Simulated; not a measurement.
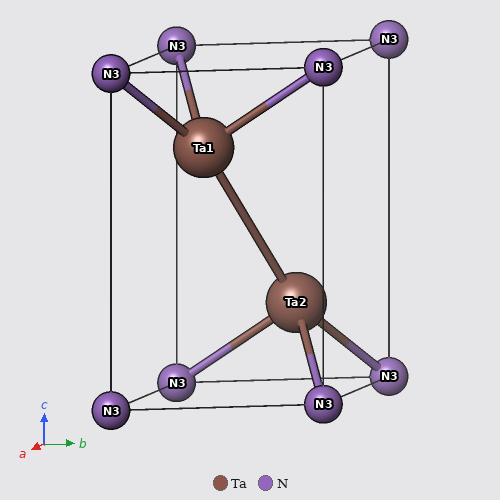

The system is Ta2N (P-3m1, No. 164; 3 atoms in the cell); the picture shows the reference structure. The energy is mapped over two homogeneous strains (x along [1 0 0], y along [1 2 0], z along [0 0 1] of the conventional cell). First axis: engineering shear strain xy. Second axis: normal strain along z. Nothing is relaxed (fractional coordinates fixed). The grid has 7 × 7 points; 28 points were computed and 21 follow by symmetry. Points are written as (first, second). Energies: meV/atom, counted from the lowest grid point. These are results of DFT LDA, scalar-relativistic, plane waves, PAW, not measurements. Settings: cutoff 520 eV, k-mesh 15×15×8 in the order of the run's cell vectors, gaussian smearing 0.15 eV, no spin polarisation.

Its coordinates:

```
CELL_PARAMETERS angstrom
3.06184 0.00000 0.00000
-1.53092 2.65163 0.00000
0.00000 0.00000 4.78716
ATOMIC_POSITIONS crystal
Ta 0.66667 0.33333 0.74669
Ta 0.33333 0.66667 0.25331
N 0.00000 0.00000 0.00000
```

The input of one point:

```yaml
crystal:
  lattice:
    - [3.0618406011, 0.0, 0.0]
    - [-1.5309203006, 2.6516317429, 0.0]
    - [0.0, 0.0, 4.787162675]
  atoms:
    - { symbol: Ta, position: [0.6666666667, 0.3333333333, 0.7466885012] }
    - { symbol: Ta, position: [0.3333333333, 0.6666666667, 0.2533114988] }
    - { symbol: "N", position: [0.0, 0.0, 0.0] }
basis:
  ecutwfc: 520.0
kpoints:
  mp_grid: { grid: [15, 15, 8] }
hamiltonian:
  xc: lda
  pseudopotentials: { kind: paw, paw: { folder: soft_1 } }
scf:
  occupations: { method: gaussian, width: 0.15 }
output:
  forces: true
  stress: true
  eigenvalues: true
```

Range: engineering shear strain xy from −14.0 to 14.0 %; normal strain along z from −7.00 to 7.00 %.

Question: Predict the map.

Answer: The lowest grid point is at (0.0 %, 0.00 %). No other kind of well shows on this grid. The highest grid point, (−14.0 %, −7.00 %), lies 269 meV/atom above the lowest. Round the minimum the two coordinates are nearly uncoupled.

```tsv
normal strain along z ↓, engineering shear strain xy →	−14.0	−9.3	−4.7	0.0	4.7	9.3	14.0
7.00	187	127	92	80	92	127	187
4.67	151	88	50	38	50	88	151
2.33	132	64	24	10	24	64	132
0.00	131	59	15	0	15	59	131
−2.33	151	74	27	11	27	74	151
−4.67	196	113	63	46	63	113	196
−7.00	269	181	127	110	127	181	269
```

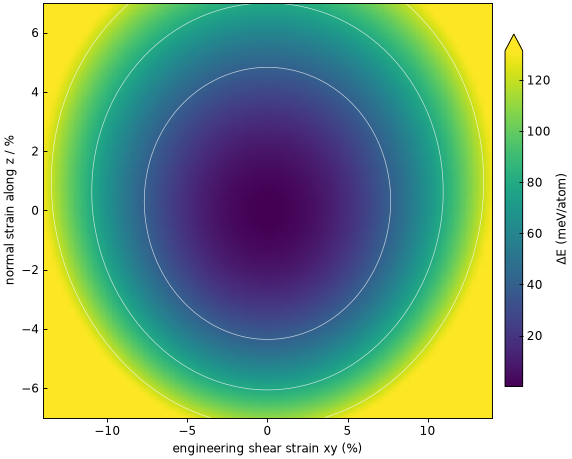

Drawn: a smooth colour map with a few white contour lines, one colour for all values above the top of the scale. Between grid points the surface is interpolated.

The whole map (28 points run) took 17 min on 2 threads of Arm Neoverse N1, with other jobs on the host.
